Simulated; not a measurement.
# Run report: ZnO, single-point calculation (part 1 of 2)

ZnO (slab, 24 atoms in the cell), computed with DFT PBE, scalar-relativistic, plane waves, PAW, no spin polarisation.

The structure derives from an entry of the Crystallography Open Database. It belongs to a series of runs on one base structure; here: the slab at its places in the relaxed adsorbed structure. Figures and captions count atoms from 1; the log counts them from 0 in places.

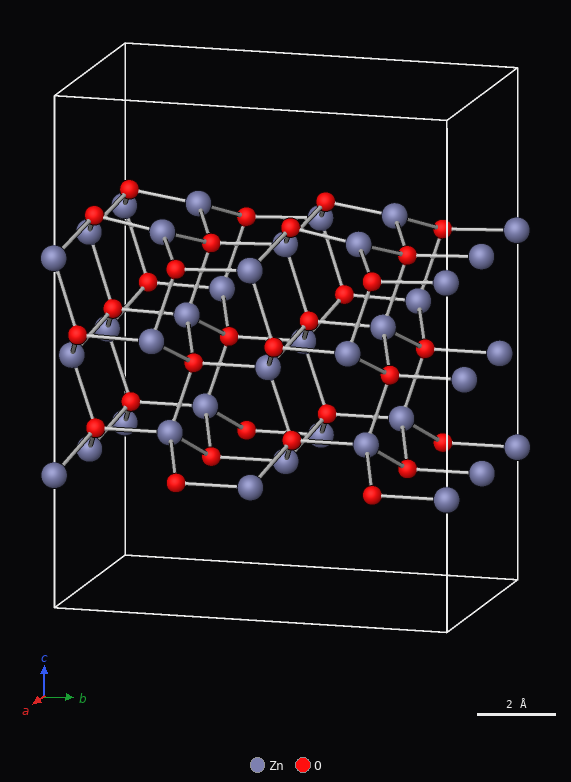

Fig. 1: The structure as given in the input (ball-and-stick view of the 1 × 2 repeat of the cell, with the vacuum cut short, seen slightly off an axis). An atom can appear more than once, as a periodic image. Near neighbours in the periodic cell (some may lie outside the picture): Zn has 3 O at 1.87 to 2.01 Å; O has 3 Zn at 1.87 to 2.01 Å; Zn has 4 O at 1.93 to 2.10 Å; O has 4 Zn at 1.93 to 2.10 Å.

Key numbers:

```tsv
quantity	value
outcome	converged
electrons treated	216
free energy	−46637.7541 eV
work function, top face	5.30 eV
work function, bottom face	4.79 eV
Fermi energy	−1.169 eV
gap on the k-point mesh	0.70 eV
work function (upper face)	5.30 eV
largest force (length of the vector)	1.803 eV/Å
hardware	4 threads of Arm Neoverse V1, 24 GiB of memory available, shared host
wall time	27 s (CPU time 96 s)
peak memory	2.2 GiB
```

Input:
```yaml
crystal:
  lattice:
    - [6.5589506404, 0.0, 0.0]
    - [0.0, 5.2931304652, 0.0]
    - [0.0, 0.0, 27.1019208562]
  atoms:
    - { symbol: Zn, position: [0.5, 0.9984973118, 0.2951820295] }
    - { symbol: Zn, position: [0.0, 0.9984973118, 0.2951820295] }
    - { symbol: O, position: [0.5, 0.6194026882, 0.2951820295] }
    - { symbol: O, position: [0.0, 0.6194026882, 0.2951820295] }
    - { symbol: Zn, position: [0.75, 0.4984973118, 0.3301132428] }
    - { symbol: Zn, position: [0.25, 0.4984973118, 0.3301132428] }
    - { symbol: O, position: [0.75, 0.1194026882, 0.3301132428] }
    - { symbol: O, position: [0.25, 0.1194026882, 0.3301132428] }
    - { symbol: Zn, position: [0.75, 0.9984973118, 0.3999756695] }
    - { symbol: Zn, position: [0.25, 0.9984973118, 0.3999756695] }
    - { symbol: O, position: [0.75, 0.6194026882, 0.3999756695] }
    - { symbol: O, position: [0.25, 0.6194026882, 0.3999756695] }
    - { symbol: Zn, position: [0.000348901, 0.4944346717, 0.4322458856] }
    - { symbol: Zn, position: [0.499651099, 0.4944346717, 0.4322458856] }
    - { symbol: O, position: [-8.80107e-05, 0.1174572454, 0.4339988566] }
    - { symbol: O, position: [0.5000880107, 0.1174572454, 0.4339988566] }
    - { symbol: Zn, position: [-5.6093e-05, 0.9959069874, 0.507606058] }
    - { symbol: Zn, position: [0.500056093, 0.9959069874, 0.507606058] }
    - { symbol: O, position: [0.0002193078, 0.6181876318, 0.5042928831] }
    - { symbol: O, position: [0.4997806922, 0.6181876318, 0.5042928831] }
    - { symbol: Zn, position: [0.25, 0.4637951747, 0.5281239056] }
    - { symbol: Zn, position: [0.75, 0.4600449609, 0.5259533301] }
    - { symbol: O, position: [0.25, 0.1120989978, 0.5377887613] }
    - { symbol: O, position: [0.75, 0.1131033167, 0.5381899575] }
basis:
  ecutwfc: 420
kpoints:
  mp_grid: { grid: [3, 3, 1] }
hamiltonian:
  xc: pbe
scf:
  occupations: { method: gaussian, width: 0.05 }
output:
  forces: true
  eigenvalues: true
  write_density: true
  volumetric_format: npy
efield:
  axis: 3
  dipole_correction: true
  ramp_width: 0.04
```

Launched with:
```bash
dft run input.yaml --threads 4 --pin off --max-ram 10240MiB --backend cpu --events-out ev --progress --plain --runs-dir out
```

The program's output:
```
Engine: dft, aarch64-unknown-linux-gnu
Pseudopotentials: kind: paw
Pseudopotential: Zn, paw, valence charge 12, recommended cutoff 420 eV (normal), Zn.paw
Pseudopotential: O, paw, valence charge 6, recommended cutoff 420 eV (normal), O.paw
Functional definition: PBE
  parameter kappa = 0.804
  parameter beta = 0.06672455060314922
  exchange = pbe_x(kappa = kappa, mu = beta*pi^2/3)
  correlation = pbe_c(beta = beta)
Crystal: 24 atoms, lattice volume = 940.908 Å³
Basis set: ecut = 420 eV, 18319 PW (Γ), exchange–correlation on 90×72×384 points (8 copies of the dense FFT grid, shifted against one another)
Bands: 132, of which v1, the nominal top of the filled ones, is band 108 counted from 1 (107 counted from 0)
Symmetry: 2 space group operations
Space group: Pm (ITA 6), of the structure as read, at distance tolerance 9.8e-5 Å
k-points: 4 of 9 (time reversal used)
Non-local potential: Zn, projectors of the file, l = 0: 2, l = 1: 2, l = 2: 3, l = 3: 1
Non-local potential: O, projectors of the file, l = 0: 2, l = 1: 2, l = 2: 1
PAW form: soft (Blöchl's): semilocal exchange-correlation on the pseudo side does not see the compensation charge
PAW one-centre angular grid: Zn, 590 points (default); XC on 64 Gauss nodes
PAW one-centre angular grid: O, 110 points (default); XC on 64 Gauss nodes
Initial density: superposition of atomic densities (neutral atoms: chi_scale 0, normalization atom), corrected by the library's trained network
Initial wavefunctions: pseudopotential atomic-orbital guess
Functional: x = pbe(κ = 0.804, μ = 0.2195149727645171), c = pbe(β = 0.06672455060314922)
SCF iter   1: F=—  HF=-46637.749193 eV  |F-HF|=—  |Δ(HF+E_count)|=         —  Δρ=1.33e-3  dr2=3.60e-2  ethr=1.77e-3  p=-0.038 e·Å  D=-7.26e-3 V/Å  ΔV_dip=0.20 eV  dr2_dipole=7.47e-3  V_vac-E_F(+/−)=4.96/4.77 eV  ⟨swp⟩=7.8  Hψ=2425  notcnv=0  defer=36
efield: sawtooth ramp at fractional position 0.8967 (placed from the atoms, in the widest stretch of the axis that holds none; the zero of the levels goes with the place), width 0.0400; the density the first Hamiltonian is built on has a dipole p = -0.038 e·Å; the dipole correction subtracts the counter field D = -7.26e-3 V/Å, which shifts the + side's vacuum level by +0.20 eV against the − side's; the planar-averaged density in the ramp window peaks in size at 5.4e-6 e/Å³
preconditioner: auto → Resta (q_TF=auto, 2.135 Å⁻¹)  ε∞=3.5  [insulator: Δε(μ)=0.633 eV  Ē_g=11.304 eV  σ=0.050 eV  W_gap=1.00  n_scr=152 (ndim 8)  ℏωp=17.8 eV  f_vac=0.659  D(μ)=0.00/eV (n_scr^D=0)  ε∞_Penn≈3.5  vacuum switching on, ρ_ref=9.3e-3 e/Å³]
SCF iter   2: F=—  HF=-46637.753439 eV  |F-HF|=—  |Δ(HF+E_count)|=   4.25e-3  Δρ=6.84e-4  dr2=4.64e-3  ethr=1.66e-5  p=-0.078 e·Å  D=-1.50e-2 V/Å  ΔV_dip=0.41 eV  dr2_dipole=3.44e-4  V_vac-E_F(+/−)=5.17/4.77 eV  ⟨swp⟩=2.0  Hψ=1013  notcnv=0  defer=74
SCF iter   3: F=—  HF=-46637.753709 eV  |F-HF|=—  |Δ(HF+E_count)|=   2.70e-4  Δρ=4.11e-4  dr2=1.66e-3  ethr=2.15e-6  p=-0.088 e·Å  D=-1.70e-2 V/Å  ΔV_dip=0.46 eV  dr2_dipole=9.35e-5  V_vac-E_F(+/−)=5.24/4.78 eV  ⟨swp⟩=2.0  Hψ=886  notcnv=0  defer=74
SCF iter   4: F=—  HF=-46637.753772 eV  |F-HF|=—  |Δ(HF+E_count)|=   6.29e-5  Δρ=1.25e-4  dr2=1.62e-4  ethr=7.67e-7  p=-0.095 e·Å  D=-1.83e-2 V/Å  ΔV_dip=0.49 eV  dr2_dipole=1.66e-8  V_vac-E_F(+/−)=5.28/4.79 eV  ⟨swp⟩=2.0  Hψ=848  notcnv=0  defer=74
SCF iter   5: F=—  HF=-46637.753844 eV  |F-HF|=—  |Δ(HF+E_count)|=   7.16e-5  Δρ=8.10e-5  dr2=5.60e-5  ethr=7.52e-8  p=-0.096 e·Å  D=-1.85e-2 V/Å  ΔV_dip=0.50 eV  dr2_dipole=6.60e-8  V_vac-E_F(+/−)=5.29/4.79 eV  ⟨swp⟩=2.0  Hψ=854  notcnv=0  defer=74
SCF iter   6: F=—  HF=-46637.754090 eV  |F-HF|=—  |Δ(HF+E_count)|=   2.46e-4  Δρ=2.67e-5  dr2=6.88e-6  ethr=2.59e-8  p=-0.096 e·Å  D=-1.85e-2 V/Å  ΔV_dip=0.50 eV  dr2_dipole=3.50e-9  V_vac-E_F(+/−)=5.30/4.79 eV  ⟨swp⟩=2.0  Hψ=902  notcnv=0  defer=74
SCF iter   7: F=—  HF=-46637.754094 eV  |F-HF|=—  |Δ(HF+E_count)|=   3.37e-6  Δρ=1.62e-5  dr2=2.27e-6  ethr=3.19e-9  p=-0.097 e·Å  D=-1.86e-2 V/Å  ΔV_dip=0.50 eV  dr2_dipole=3.47e-8  V_vac-E_F(+/−)=5.30/4.79 eV  ⟨swp⟩=2.0  Hψ=869  notcnv=0  defer=74
SCF iter   8: F=—  HF=-46637.754094 eV  |F-HF|=—  |Δ(HF+E_count)|=   5.60e-8  Δρ=4.42e-6  dr2=1.76e-7  ethr=1.05e-9  p=-0.097 e·Å  D=-1.86e-2 V/Å  ΔV_dip=0.50 eV  dr2_dipole=2.96e-11  V_vac-E_F(+/−)=5.30/4.79 eV  ⟨swp⟩=2.0  Hψ=882  notcnv=0  defer=74
SCF iter   9: F=-46637.754094 eV  HF=-46637.754094 eV  |F-HF|=2.07e-8  |Δ(HF+E_count)|=   1.86e-7  Δρ=2.51e-6  dr2=4.76e-8  ethr=4.63e-11  p=-0.097 e·Å  D=-1.86e-2 V/Å  ΔV_dip=0.50 eV  dr2_dipole=1.02e-11  V_vac-E_F(+/−)=5.30/4.79 eV  ⟨swp⟩=19.0  Hψ=3041  notcnv=0
SCF 1 converged in 9 iterations: F = -46637.754094 eV  dr2 = 4.76e-8
  greatest PAW one-centre occupation: 0.988 electrons in one spin orbital (limit 2), on the Zn atom at site 1 (counted from 0), in its partial waves of l = 2
```

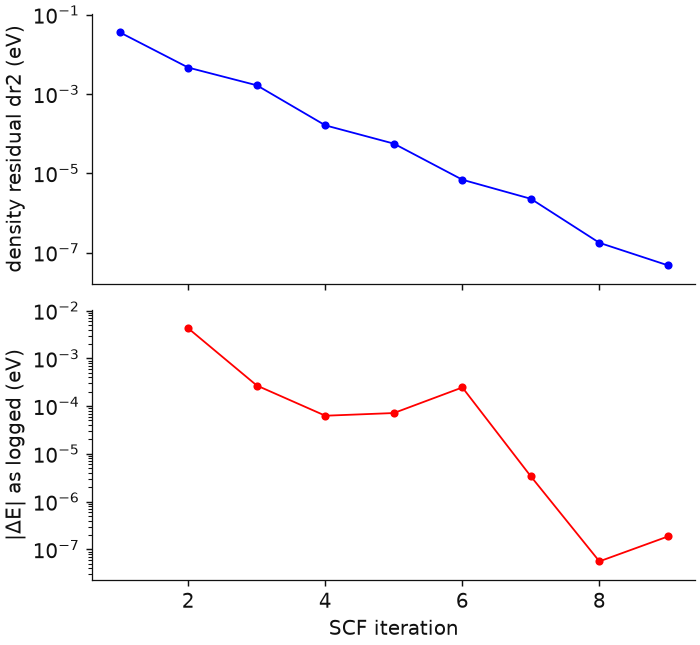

Fig. 2: Convergence of the self-consistent field: density residual dr2 and size of the energy change against the SCF iteration. The residual falls at every step.

```
SCF converged after 9 iterations
Free energy (F): -46637.754094 eV
Harris-Foulkes:  -46637.754094 eV  (|F-HF|=2.07e-8)
Internal energy: -46637.754094 eV  (E = F + TS)
E sigma→0 (E₀):  -46637.754094 eV
Fermi energy:    -1.168866 eV
Dipole field:    D = -0.018598 V/Å  (p = -0.096706 e·Å, saw-weighted, corrected)
Work function:   Φ+ = 5.2983 eV   Φ− = 4.7942 eV
Levels:          The Fermi level and band energies are counted from a zero that moves with the ramp; work functions are not
--- Per-component energies (eV) ---
  E_band       = -1528.141233
  E_kinetic    = 3653.161463
  E_local      = -294025.705824  (includes V_loc(G=0)·N_el)
  E_nonlocal   = 8003.770338
  E_hartree    = 143918.431385
  E_xc         = -2513.361730
  E_vxc        = -1729.877336  (∫ρ·V_xc dr)
  E_paw        = -23875.839530  (= ΣΔE_a)
  E_vpaw       = -5266.326507  (= ΣTr[D̂ρ^β])
  E_aug_tail   = 0.024672  (compensation charges beyond the density's cutoff)
  E_efield     = 0.000899  (sawtooth field / dipole correction)
  E_vefield    = -0.085740  (∫n·V_field dr)
  E_ewald      = 118201.764234
  E_smearing   = -0.000000  (= −TS)
  E_closure    = -0.000000  (closes the sum)
  Σ components = -46637.754094   (vs F -46637.754094, Δ=0.00e0)
--- Forces (eV/Å), atoms counted from 1 ---
  atom   1  Zn     0.00104924    -1.36223203     1.18041816
  atom   2  Zn    -0.00104924    -1.36223203     1.18041816
  atom   3  O     -0.00024214     0.73652264     0.22867243
  atom   4  O      0.00024214     0.73652264     0.22867243
  atom   5  Zn     0.00000000     0.65708174    -0.90751704
  atom   6  Zn     0.00000000     0.65786911    -0.91167081
  atom   7  O      0.00000000     0.07018136    -1.00136842
  atom   8  O      0.00000000     0.07016285    -0.99737427
  atom   9  Zn     0.00000000    -0.15203905     0.26792759
  atom  10  Zn     0.00000000    -0.14813780     0.27634725
  atom  11  O      0.00000000     0.04468194     0.25260655
  atom  12  O      0.00000000     0.05917697     0.22262103
  atom  13  Zn    -0.00019048    -0.01384909    -0.01332724
  atom  14  Zn     0.00019048    -0.01384909    -0.01332724
  atom  15  O      0.00121861     0.00268014    -0.01843313
  atom  16  O     -0.00121861     0.00268014    -0.01843313
  atom  17  Zn    -0.02591415     0.04987915     0.05277908
  atom  18  Zn     0.02591415     0.04987915     0.05277908
  atom  19  O      0.04998784     0.00985745     0.04111302
  atom  20  O     -0.04998784     0.00985745     0.04111302
  atom  21  Zn     0.00000000    -0.21896666    -0.11369489
  atom  22  Zn     0.00000000    -0.06201094     0.06014333
  atom  23  O      0.00000000     0.18355721    -0.00729683
  atom  24  O      0.00000000    -0.00730501    -0.08311431
  max |Σ_I F_I| component: 5.38e-5 eV/Å
--- Band table (eV) ---
```
